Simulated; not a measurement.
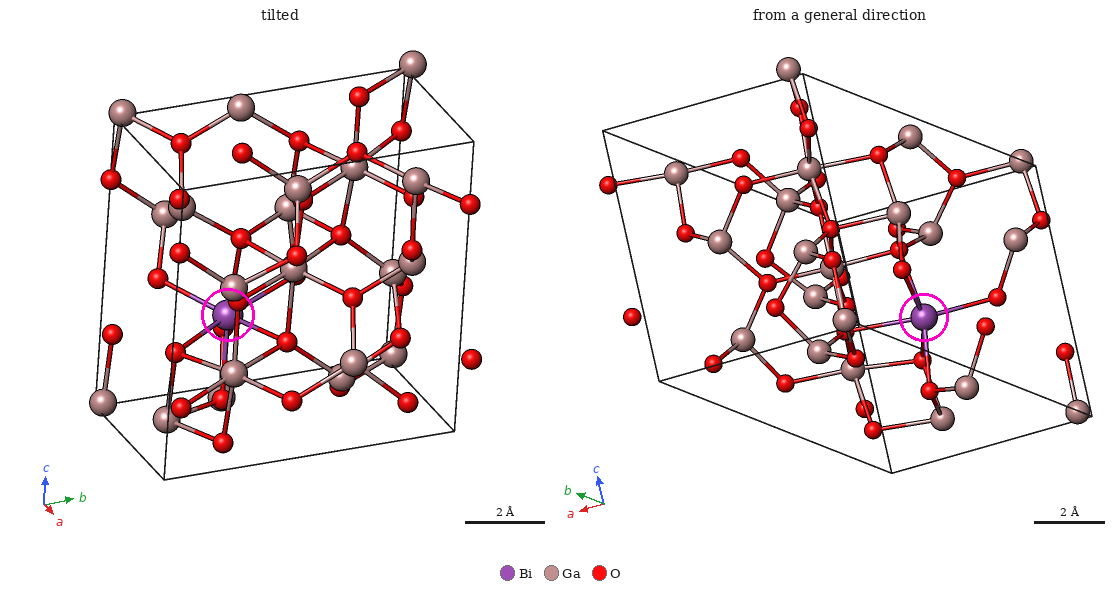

Ball-and-stick representation of a periodic structure, projected slightly off an axis and from a general direction. The supercell is drawn as a box. The host is Ga₂O₃, in a cell of 40 sites, and the cell is neutral. A ring marks the defect's site.

Question: Where does the cell differ from the host, and how?

Answer: Bismuth on a gallium site (a substitutional impurity). It is bonded to six O at about 2.2 to 2.4 Å.

The atoms were relaxed in the host's cell with the program, DFT PBEsol, scalar-relativistic, plane waves, PAW.

The PBEsol relaxation behind this (40 atoms in its input) took 74 s on 8 threads of Arm Neoverse V2, with a peak memory of 2.1 GiB. The machine was shared, and the program was a development build.
